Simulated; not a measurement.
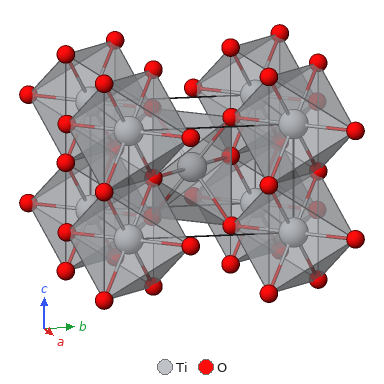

System: TiO₂, space group P4_2/mnm (No. 136). The picture shows the cell.

The given structure:
```xyz
6
Lattice="4.5974 0.0000 0.0000 0.0000 4.5974 0.0000 0.0000 0.0000 2.9929" Properties=species:S:1:pos:R:3 pbc="T T T"
Ti    0.0000    0.0000    0.0000
Ti    2.2987    2.2987    1.4964
O     1.4028    1.4028    0.0000
O     0.8958    3.7015    1.4964
O     3.1945    3.1945    0.0000
O     3.7015    0.8958    1.4964
```

Displacement pattern for amplitude 1 (x, y, z for each atom, in the order of the cell):
| atom | x | y | z |
| --- | --- | --- | --- |
| Ti1 | 0.00 | 0.00 | 0.67 |
| Ti2 | 0.00 | 0.00 | 0.67 |
| O3 | 0.00 | 0.00 | −1.00 |
| O4 | 0.00 | 0.00 | −1.00 |
| O5 | 0.00 | 0.00 | −1.00 |
| O6 | 0.00 | 0.00 | −1.00 |

Computed with an electronic-structure code: a normal mode of the cell frozen into a crystal at growing amplitude, by plane-wave density functional theory with PAW datasets, free energies less that of the undisturbed cell; scalar-relativistic. Level: r2SCAN+U, no spin polarisation.

| setting | value |
| --- | --- |
| wave cutoff | 500 eV |
| k mesh | 6×6×8 |
| occupations | Gaussian |
| smearing width | 0.05 eV |
| k shift | (0, 0, 0) (mesh steps) |
| start | relaxed |

The points at mode amplitude −0.15, −0.05, 0.1 and 0.2 follow from computed ones by symmetry.

Predict the energy change against mode amplitude. The mode amplitude takes the values −0.200, −0.150, −0.100, −0.050, 0.000, 0.025, 0.050, 0.075, 0.100, 0.125, 0.150, 0.175, 0.200 Å.

The energy rises on both sides of the starting structure, which is therefore the lowest of these points. The energy change is 912.8 meV/cell at mode amplitude −0.200 Å and 912.8 meV/cell at 0.200 Å; the lowest computed point is at mode amplitude 0.000 Å (0.0 meV/cell), and no other minimum shows. The harmonic force constant k (E = k x²/2 near the start) is 25.3 eV/Å². The phonon wavenumber is 254 cm⁻¹.

```json
{"mode amplitude, largest move (Å)": "-0.200", "energy change (meV/cell)": "912.8"}
{"mode amplitude, largest move (Å)": "-0.150", "energy change (meV/cell)": "418.6"}
{"mode amplitude, largest move (Å)": "-0.100", "energy change (meV/cell)": "153.7"}
{"mode amplitude, largest move (Å)": "-0.050", "energy change (meV/cell)": "33.3"}
{"mode amplitude, largest move (Å)": "0.000", "energy change (meV/cell)": "0.0"}
{"mode amplitude, largest move (Å)": "0.025", "energy change (meV/cell)": "8.0"}
{"mode amplitude, largest move (Å)": "0.050", "energy change (meV/cell)": "33.3"}
{"mode amplitude, largest move (Å)": "0.075", "energy change (meV/cell)": "79.8"}
{"mode amplitude, largest move (Å)": "0.100", "energy change (meV/cell)": "153.7"}
{"mode amplitude, largest move (Å)": "0.125", "energy change (meV/cell)": "263.3"}
{"mode amplitude, largest move (Å)": "0.150", "energy change (meV/cell)": "418.6"}
{"mode amplitude, largest move (Å)": "0.175", "energy change (meV/cell)": "630.9"}
{"mode amplitude, largest move (Å)": "0.200", "energy change (meV/cell)": "912.8"}
```

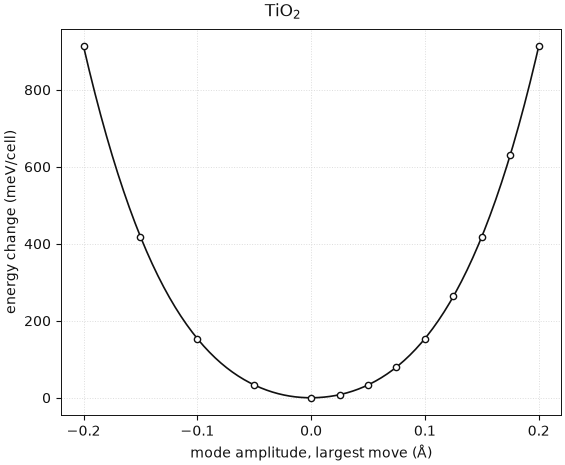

Time and hardware: 9 of the runs behind this (r2SCAN+U single point; inputs of 6 atoms) took 8.2 to 14 s of wall time each (median 11 s), on 2 threads of AMD EPYC 7R43 (Zen 3). Launch command: `dft run input.yaml --threads 2 --pin off --max-ram 5120MiB --backend cpu --events-out ev --progress --plain --runs-dir out`. The hosts were shared, so the times are rough. The program was a development build.
